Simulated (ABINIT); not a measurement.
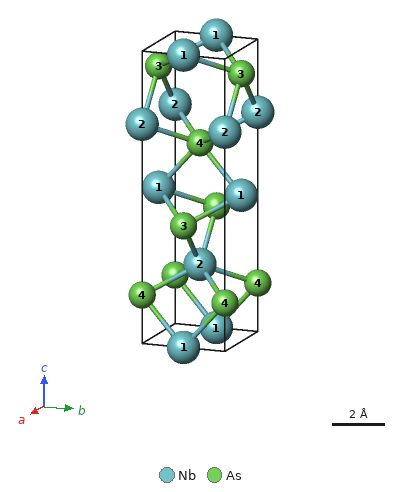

**Figure 1.** The structure (ball-and-stick view of the cell 2 times as large as that of the calculation, set on its symmetry axes, seen slightly off an axis; atoms are numbered from 1 in the order of the input). An atom can appear more than once, as a periodic image.

NbAs: single-point calculation

- system: NbAs (4 atoms in the cell)
- method: Kohn-Sham DFT of a periodic cell, PBEsol, JTH PAW PBE v2.0, no spin polarisation (ABINIT 10.8.3)

The structure derives from an entry of the Crystallography Open Database.

Input file
```
# Pseudopotentials
pp_dirpath "./"
pseudos "Nb.GGA_PBE-JTH.xml, As.GGA_PBE-JTH.xml"

# Structure
acell 3*1.0 Angstrom
rprim
    -1.7258500000     1.7258500000     5.8400000000
     1.7258500000    -1.7258500000     5.8400000000
     1.7258500000     1.7258500000    -5.8400000000
ntypat 2
znucl 41 33
natom 4
typat 1 1 2 2
xred
     0.5000000000     0.0000000000     0.5000000000
     0.7500000000     0.7500000000     0.0000000000
     0.9160000000     0.4160000000     0.5000000000
     0.1660000000     0.1660000000     0.0000000000

# Plane-wave basis
ecut 16.0
pawecutdg 32.0
pawxcdev 0

# k points
kptopt 1
ngkpt 8 8 8
nshiftk 1
shiftk 0.0 0.0 0.0

# Exchange and correlation
ixc -116133

# Bands and occupations
nband 34
occopt 4
tsmear 0.00367493

# SCF cycle
nstep 100
tolvrs 1.0e-9

# Output
iomode 3
prtwf 0
prtden 0
prteig 0
prtebands 0
enunit 2
```

Run as:
```bash
abinit run.abi > log 2>&1
```

The program's output
```
.Version 10.8.3 of ABINIT
 Symmetries : space group I4_1 m d (#109); Bravais tI (body-center tetrag.)
================================================================================
 Values of the parameters that define the memory need of the present run
     intxc =       0    ionmov =       0      iscf =      17    lmnmax =      18
     lnmax =       6     mgfft =      45  mpssoang =       3    mqgrid =    3001
     natom =       4  nloc_mem =       2    nspden =       1   nspinor =       1
    nsppol =       1      nsym =       8    n1xccc =       1    ntypat =       2
    occopt =       4   xclevel =       2
       mpw =        1472          nfft =       91125          nkpt =          59
 PAW method is used; the additional fine FFT grid is defined by:
   mgfftf=        64    nfftf =    262144
================================================================================
================================================================================

--------------------------------------------------------------------------------
------------- Echo of variables that govern the present computation ------------
--------------------------------------------------------------------------------
 -outvars: echo values of preprocessed input variables --------
            acell      1.8897261259E+00  1.8897261259E+00  1.8897261259E+00 Bohr
              amu      9.29063800E+01  7.49215900E+01
             ecut      1.60000000E+01 Hartree
           enunit           2
                       outvar_i_n : Printing only first  50 k-points.
              ixc     -116133
                       outvar_i_n : Printing only first  50 k-points.
         kptrlatt        8    0    0      0    8    0      0    0    8
          kptrlen      5.21821414E+01
            natom           4
            nband          34
            ngfft          45      45      45
          ngfftdg          64      64      64
             nkpt          59
            nstep         100
             nsym           8
           ntypat           2
                       prtocc : prtvol=0, do not print more k-points.
           occopt           4
        pawecutdg      3.20000000E+01 Hartree
         pawxcdev           0
           prtden           0
        prtebands           0
           prteig           0
            prtwf           0
            rprim     -1.7258500000E+00  1.7258500000E+00  5.8400000000E+00
                       1.7258500000E+00 -1.7258500000E+00  5.8400000000E+00
                       1.7258500000E+00  1.7258500000E+00 -5.8400000000E+00
          spgroup         109
           tolvrs      1.00000000E-09
           tsmear      3.67493000E-03 Hartree
            typat      1  1  2  2
           useylm           1
                       outvars : Printing only first  50 k-points.
           xangst      2.1697024298E-17  1.7258500000E+00  3.2418512319E-16
                      -1.0118186777E-16  1.6319076881E-17  8.7600000000E+00
                      -9.5803920352E-17  1.7258500000E+00  4.8588800000E+00
                      -2.4336893767E-17  5.5539293833E-18  1.9388800000E+00
            xcart      4.1001433671E-17  3.2613838344E+00  6.1262109692E-16
                      -1.9120601899E-16  3.0838585933E-17  1.6554000863E+01
                      -1.8104317125E-16  3.2613838344E+00  9.1819524787E+00
                      -4.5990063974E-17  1.0495405457E-17  3.6639521910E+00
             xred      5.0000000000E-01  2.3619434322E-17  5.0000000000E-01
                       7.5000000000E-01  7.5000000000E-01 -2.4585795663E-17
                       9.1600000000E-01  4.1600000000E-01  5.0000000000E-01
                       1.6600000000E-01  1.6600000000E-01 -5.4416561066E-18
            znucl       41.00000   33.00000

================================================================================

 chkinp: Checking input parameters for consistency.

================================================================================
== DATASET  1 ==================================================================

--- !DatasetInfo
iteration_state: {dtset: 1, }
dimensions: {natom: 4, nkpt: 59, mband: 34, nsppol: 1, nspinor: 1, nspden: 1, mpw: 1472, }
cutoff_energies: {ecut:  16.0, pawecutdg:  32.0, }
electrons: {nelect:   5.60000000E+01, charge:   0.00000000E+00, occopt:   4.00000000E+00, tsmear:   3.67493000E-03, }
meta: {optdriver: 0, ionmov: 0, optcell: 0, iscf: 17, paral_kgb: 0, }
...

 Real(R)+Recip(G) space primitive vectors, cartesian coordinates (Bohr,Bohr^-1):
 R(1)= -3.2613838  3.2613838 11.0360006  G(1)=  0.0000000  0.1533092  0.0453063
 R(2)=  3.2613838 -3.2613838 11.0360006  G(2)=  0.1533092  0.0000000  0.0453063
 R(3)=  3.2613838  3.2613838-11.0360006  G(3)=  0.1533092  0.1533092  0.0000000
 Unit cell volume ucvol=  4.6954318E+02 bohr^3
 Angles (23,13,12)=  1.48353918E+02  1.48353918E+02  4.53631816E+01 degrees

 Coarse grid specifications (used for wave-functions):

 getcut: wavevector=  0.0000  0.0000  0.0000  ngfft=  45  45  45
         ecut(hartree)=     16.000   => boxcut(ratio)=   2.04418

 Fine grid specifications (used for densities):

 getcut: wavevector=  0.0000  0.0000  0.0000  ngfft=  64  64  64
         ecut(hartree)=     32.000   => boxcut(ratio)=   2.10169

--- Pseudopotential description ------------------------------------------------
- pspini: atom type   1  psp file is ./Nb.GGA_PBE-JTH.xml
 Pseudopotential format is: paw10
 basis_size (lnmax)=  6 (lmn_size= 18), orbitals=   0   0   1   1   2   2
 Spheres core radius: rc_sph= 2.22094190
 Shapefunction is BESSEL type: shapef(r,l)=aa(1,l)*jl(q(1,l)*r)+aa(2,l)*jl(q(2,l)*r)
 Radius for shape functions =  1.90969629
 Compensation charge density is not taken into account in XC energy/potential

- pspini: atom type   2  psp file is ./As.GGA_PBE-JTH.xml
 Pseudopotential format is: paw10
 basis_size (lnmax)=  6 (lmn_size= 18), orbitals=   0   0   1   1   2   2
 Spheres core radius: rc_sph= 2.10391912
 Shapefunction is BESSEL type: shapef(r,l)=aa(1,l)*jl(q(1,l)*r)+aa(2,l)*jl(q(2,l)*r)
 Radius for shape functions =  1.70360438
 Compensation charge density is not taken into account in XC energy/potential

   4.37859806E+03                                ecore*ucvol(ha*bohr**3)
--------------------------------------------------------------------------------

================================================================================

--- !BeginCycle
iteration_state: {dtset: 1, }
solver: {iscf: 17, nstep: 100, nline: 4, wfoptalg: 10, }
tolerances: {tolvrs: 1.00E-09, }
...

     iter   Etot(hartree)      deltaE(h)  residm     nres2
 ETOT  1  -340.90904279551    -3.409E+02 9.951E+00 3.435E+01
 ETOT  2  -342.85783773578    -1.949E+00 2.911E-02 8.443E+00
 ETOT  3  -342.85103856350     6.799E-03 2.068E-02 2.547E+00
 ETOT  4  -342.85077357046     2.650E-04 6.958E-03 1.632E-01
 ETOT  5  -342.85058900320     1.846E-04 1.304E-02 8.258E-03
 ETOT  6  -342.85060603334    -1.703E-05 4.373E-03 2.167E-03
 ETOT  7  -342.85060455211     1.481E-06 1.600E-03 1.235E-04
 ETOT  8  -342.85060471518    -1.631E-07 6.408E-04 2.500E-06
 ETOT  9  -342.85060472181    -6.629E-09 2.235E-04 8.637E-07
 ETOT 10  -342.85060472078     1.026E-09 2.724E-04 1.853E-08
 ETOT 11  -342.85060472085    -6.816E-11 1.448E-04 9.882E-10

 At SCF step   11       nres2   =  9.88E-10 < tolvrs=  1.00E-09 =>converged.

 Cartesian components of stress tensor (hartree/bohr^3)
  sigma(1 1)=  1.00251658E-04  sigma(3 2)=  0.00000000E+00
  sigma(2 2)=  1.00251658E-04  sigma(3 1)=  0.00000000E+00
  sigma(3 3)=  5.70408349E-05  sigma(2 1)=  0.00000000E+00

--- !ResultsGS
iteration_state: {dtset: 1, }
comment   : Summary of ground state results
lattice_vectors:
- [ -3.2613838,   3.2613838,  11.0360006, ]
- [  3.2613838,  -3.2613838,  11.0360006, ]
- [  3.2613838,   3.2613838, -11.0360006, ]
lattice_lengths: [  11.96104,   11.96104,   11.96104, ]
lattice_angles: [148.354, 148.354,  45.363, ] # degrees, (23, 13, 12)
lattice_volume:   4.6954318E+02
convergence: {deltae: -6.816E-11, res2:  9.882E-10, residm:  1.448E-04, diffor: null, }
etotal    :  -3.42850605E+02
entropy   :   0.00000000E+00
fermie    :   4.23106125E-01
cartesian_stress_tensor: # hartree/bohr^3
- [  1.00251658E-04,   0.00000000E+00,   0.00000000E+00, ]
- [  0.00000000E+00,   1.00251658E-04,   0.00000000E+00, ]
- [  0.00000000E+00,   0.00000000E+00,   5.70408349E-05, ]
pressure_GPa:  -2.5257E+00
xred      :
- [  5.0000E-01,   2.3619E-17,   5.0000E-01, Nb]
- [  7.5000E-01,   7.5000E-01,  -2.4586E-17, Nb]
- [  9.1600E-01,   4.1600E-01,   5.0000E-01, As]
- [  1.6600E-01,   1.6600E-01,  -5.4417E-18, As]
cartesian_forces: # hartree/bohr
- [  1.14969977E-18,  -1.51342832E-19,  -5.64724055E-03, ]
- [ -9.77892148E-19,  -5.44211279E-19,  -5.64724055E-03, ]
- [ -2.82338037E-19,  -1.58338064E-18,   5.64724055E-03, ]
- [  1.10530410E-19,   2.27893476E-18,   5.64724055E-03, ]
force_length_stats: {min:   5.64724055E-03, max:   5.64724055E-03, mean:   5.64724055E-03, }
...

 Integrated electronic density in atomic spheres:
 ------------------------------------------------
 Atom  Sphere_radius  Integrated_density
    1        2.22094         10.13276472
    2        2.22094         10.13276472
    3        2.10392         12.79094706
    4        2.10392         12.79094706

================================================================================

 ----iterations are completed or convergence reached----

 Mean square residual over all n,k,spin=   37.674E-08; max=  14.484E-05
 reduced coordinates (array xred) for    4 atoms
       0.500000000000      0.000000000000      0.500000000000
       0.750000000000      0.750000000000     -0.000000000000
       0.916000000000      0.416000000000      0.500000000000
       0.166000000000      0.166000000000     -0.000000000000
 rms dE/dt=  6.2324E-02; max dE/dt=  6.2691E-02; dE/dt below (all hartree)
    1       0.061954709767      0.061954709767     -0.061954709767
    2       0.061954709767      0.061954709767     -0.061954709767
    3      -0.062691190174     -0.062691190174      0.062691190174
    4      -0.062691190174     -0.062691190174      0.062691190174

 cartesian coordinates (angstrom) at end:
    1      0.00000000000000     1.72585000000000     0.00000000000000
    2     -0.00000000000000     0.00000000000000     8.76000000000000
    3     -0.00000000000000     1.72585000000000     4.85888000000000
    4     -0.00000000000000     0.00000000000000     1.93888000000000

 cartesian forces (hartree/bohr) at end:
    1      0.00000000000000    -0.00000000000000    -0.00564724055108
    2     -0.00000000000000    -0.00000000000000    -0.00564724055108
    3     -0.00000000000000    -0.00000000000000     0.00564724055108
    4      0.00000000000000     0.00000000000000     0.00564724055108
 frms,max,avg= 3.2604359E-03 5.6472406E-03   0.000E+00  0.000E+00  3.337E-05 h/b

 cartesian forces (eV/Angstrom) at end:
    1      0.00000000000000    -0.00000000000000    -0.29039278486935
    2     -0.00000000000000    -0.00000000000000    -0.29039278486935
    3     -0.00000000000000    -0.00000000000000     0.29039278486935
    4      0.00000000000000     0.00000000000000     0.29039278486935
 frms,max,avg= 1.6765835E-01 2.9039278E-01   0.000E+00  0.000E+00  1.716E-03 e/A
 length scales=  1.889726125908  1.889726125908  1.889726125908 bohr
              =  1.000000000000  1.000000000000  1.000000000000 angstroms
 Fermi (or HOMO) energy (hartree) =   0.42311   Average Vxc (hartree)=  -0.43419
 Eigenvalues (hartree) for nkpt=  59  k points:
 kpt#   1, nband= 34, wtk=  0.00195, kpt=  0.0000  0.0000  0.0000 (reduced coord)
  -1.59999   -1.59894   -0.87868   -0.87868   -0.87820   -0.87798   -0.87788   -0.87782
  -0.87775   -0.87775   -0.87772   -0.87767   -0.72689   -0.72272   -0.72272   -0.71701
  -0.71701   -0.71522   -0.06374    0.02037    0.19384    0.31887    0.33980    0.33980
   0.34748    0.36078    0.37172    0.37172    0.44933    0.47046    0.51121    0.53342
   0.53342    0.55881
      occupation numbers for kpt#   1
   2.00000    2.00000    2.00000    2.00000    2.00000    2.00000    2.00000    2.00000
   2.00000    2.00000    2.00000    2.00000    2.00000    2.00000    2.00000    2.00000
   2.00000    2.00000    2.00000    2.00000    2.00000    2.00000    2.00000    2.00000
   2.00000    2.00000    2.00000    2.00000    0.00000    0.00000    0.00000    0.00000
   0.00000    0.00000
 prteigrs : prtvol=0 or 1, do not print more k-points.

 Fermi (or HOMO) energy (eV) =  11.51330   Average Vxc (eV)= -11.81496
 Eigenvalues (   eV  ) for nkpt=  59  k points:
 kpt#   1, nband= 34, wtk=  0.00195, kpt=  0.0000  0.0000  0.0000 (reduced coord)
 -43.53803  -43.50945  -23.91008  -23.91008  -23.89705  -23.89097  -23.88820  -23.88672
 -23.88493  -23.88493  -23.88389  -23.88275  -19.77975  -19.66613  -19.66613  -19.51078
 -19.51078  -19.46213   -1.73440    0.55443    5.27463    8.67694    9.24648    9.24648
   9.45534    9.81719   10.11500   10.11500   12.22699   12.80200   13.91060   14.51501
  14.51501   15.20609
 prteigrs : prtvol=0 or 1, do not print more k-points.

--- !EnergyTerms
iteration_state     : {dtset: 1, }
comment             : Components of total free energy in Hartree
kinetic             :  3.42261538885436E+01
hartree             :  7.78419906561011E+01
xc                  : -1.74608524310178E+01
Ewald energy        : -2.27855055105061E+02
psp_core            :  9.32522986628578E+00
local_psp           : -2.44276525043816E+02
PAW spherical_terms :  2.53485044009209E+01
internal            : -3.42850553768043E+02
'-kT*entropy'       : -3.44210062226252E-05
total_energy        : -3.42850588189050E+02
total_energy_eV     : -9.32943977987400E+03
...

--- !EnergyTermsDC
iteration_state     : {dtset: 1, }
comment             : '"Double-counting" decomposition of free energy'
band_energy         : -2.75815854490781E+01
Ewald energy        : -2.27855055105061E+02
psp_core            :  9.32522986628578E+00
xc_dc               : -7.41540807761241E+01
PAW spherical_terms : -2.25850788358681E+01
internal            : -3.42850570299845E+02
'-kT*entropy'       : -3.44210062226252E-05
total_energy_dc     : -3.42850604720851E+02
total_energy_dc_eV  : -9.32944022972724E+03
...

--- !EnergyTermsWithPAWCore
iteration_state     : {dtset: 1, }
comment             : 'Components of total free energy, including PAW core contributions'
Total energy        : -1.21547043213833E+04
Total energy DC     : -1.21547043379151E+04
Total energy (eV)   : -3.30746353994856E+05
Total energy DC (eV): -3.30746354444709E+05
...

 Cartesian components of stress tensor (hartree/bohr^3)
  sigma(1 1)=  1.00251658E-04  sigma(3 2)=  0.00000000E+00
  sigma(2 2)=  1.00251658E-04  sigma(3 1)=  0.00000000E+00
  sigma(3 3)=  5.70408349E-05  sigma(2 1)=  0.00000000E+00

-Cartesian components of stress tensor (GPa)         [Pressure= -2.5257E+00 GPa]
- sigma(1 1)=  2.94950562E+00  sigma(3 2)=  0.00000000E+00
- sigma(2 2)=  2.94950562E+00  sigma(3 1)=  0.00000000E+00
- sigma(3 3)=  1.67819930E+00  sigma(2 1)=  0.00000000E+00

== END DATASET(S) ==============================================================
================================================================================

 -outvars: echo values of variables after computation  --------
            acell      1.8897261259E+00  1.8897261259E+00  1.8897261259E+00 Bohr
           etotal     -3.4285060472E+02
            fcart      1.1496997746E-18 -1.5134283237E-19 -5.6472405511E-03
                      -9.7789214840E-19 -5.4421127941E-19 -5.6472405511E-03
                      -2.8233803662E-19 -1.5833806436E-18  5.6472405511E-03
                       1.1053041041E-19  2.2789347554E-18  5.6472405511E-03
            rprim     -1.7258500000E+00  1.7258500000E+00  5.8400000000E+00
                       1.7258500000E+00 -1.7258500000E+00  5.8400000000E+00
                       1.7258500000E+00  1.7258500000E+00 -5.8400000000E+00
           strten      1.0025165832E-04  1.0025165832E-04  5.7040834885E-05
                       0.0000000000E+00  0.0000000000E+00  0.0000000000E+00
           xangst      2.1697024298E-17  1.7258500000E+00  3.2418512319E-16
                      -1.0118186777E-16  1.6319076881E-17  8.7600000000E+00
                      -9.5803920352E-17  1.7258500000E+00  4.8588800000E+00
                      -2.4336893767E-17  5.5539293833E-18  1.9388800000E+00
             xred      5.0000000000E-01  2.3619434322E-17  5.0000000000E-01
                       7.5000000000E-01  7.5000000000E-01 -2.4585795663E-17
                       9.1600000000E-01  4.1600000000E-01  5.0000000000E-01
                       1.6600000000E-01  1.6600000000E-01 -5.4416561066E-18
 Calculation completed.
```

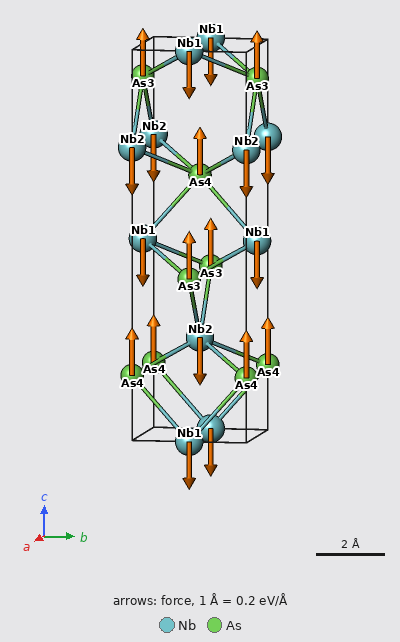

**Figure 2.** Forces on the atoms as orange arrows (ball-and-stick view of the cell 2 times as large as that of the calculation, set on its symmetry axes, seen slightly off an axis; atoms are numbered from 1 in the order of the input). The largest act on Nb1, Nb2 (0.29 eV/Å); As3, As4 (0.29 eV/Å). The geometry is not a stationary point of this energy.

Summary

| quantity | value |
| --- | --- |
| outcome | converged |
| space group (tolerance 0.01 Å) | I4₁md (109) |
| electrons treated | 56 |
| free energy | −9329.4402 eV |
| Fermi energy | 11.513 eV |
| gap on the k-point mesh | none (metallic) |
| pressure | −2.53 GPa |
| largest force (length of the vector) | 0.290 eV/Å |
| hardware | 1 thread of Arm Neoverse V2, 24 GiB of memory available, shared host |
| wall time | 3.2 min |
| peak memory | 0.25 GiB |
